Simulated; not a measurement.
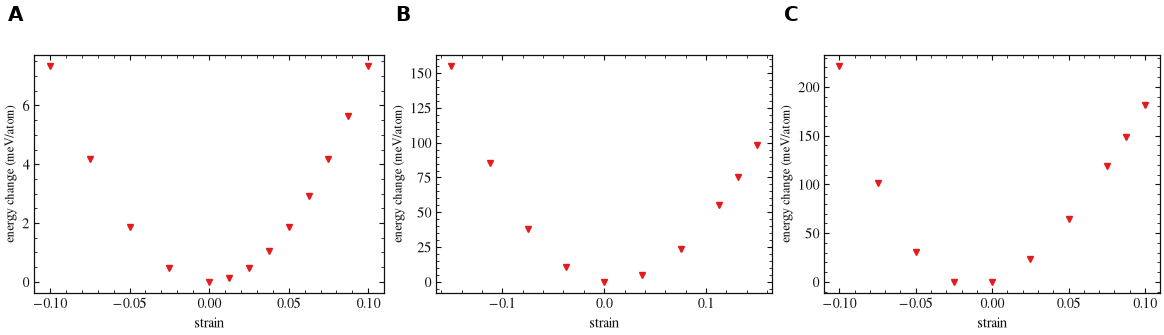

Each panel shows the energy change against strain for one of these solids: HfC, Fm-3m (No. 225), 12.6 Å³/atom, strain pattern [0, 1, 0, 0, 0, 0]; Li, Im-3m (No. 229), 21.4 Å³/atom, strain pattern [0, 0, 0, 1, 0, 0]; Sc, Fm-3m (No. 225), 23.4 Å³/atom, strain pattern [1, 0, 0, 0, 0, 0].

Calculation: homogeneous strain of a crystal along one Voigt pattern with engineering shear, fractional coordinates fixed, by plane-wave density functional theory with PAW datasets, free energies less that of the undisturbed cell, pressure positive in compression; scalar-relativistic. Level: PBEsol, no spin polarisation.

> Which panel belongs to which solid?

A is Li (energy change from 0.00 meV/atom to 7.34 meV/atom); B is Sc (energy change from 0 meV/atom to 155 meV/atom); C is HfC (energy change from 0 meV/atom to 221 meV/atom).

For HfC, limits of the calculation: reference crystal is not relaxed.

For Li, limits of the calculation: reference crystal is not relaxed.

For Sc, limits of the calculation: reference crystal is not relaxed.

Cost: 29 of the runs behind this (PBEsol single point) took 1.9 to 14 s of wall time each (median 9.2 s), on one thread of Arm Neoverse V1 or Arm Neoverse V2. Launch command: `dft run input.yaml --threads 1 --pin off --max-ram 2560MiB --backend cpu --events-out ev --progress --plain --runs-dir out`. The hosts were shared with other jobs. The program was a development build.
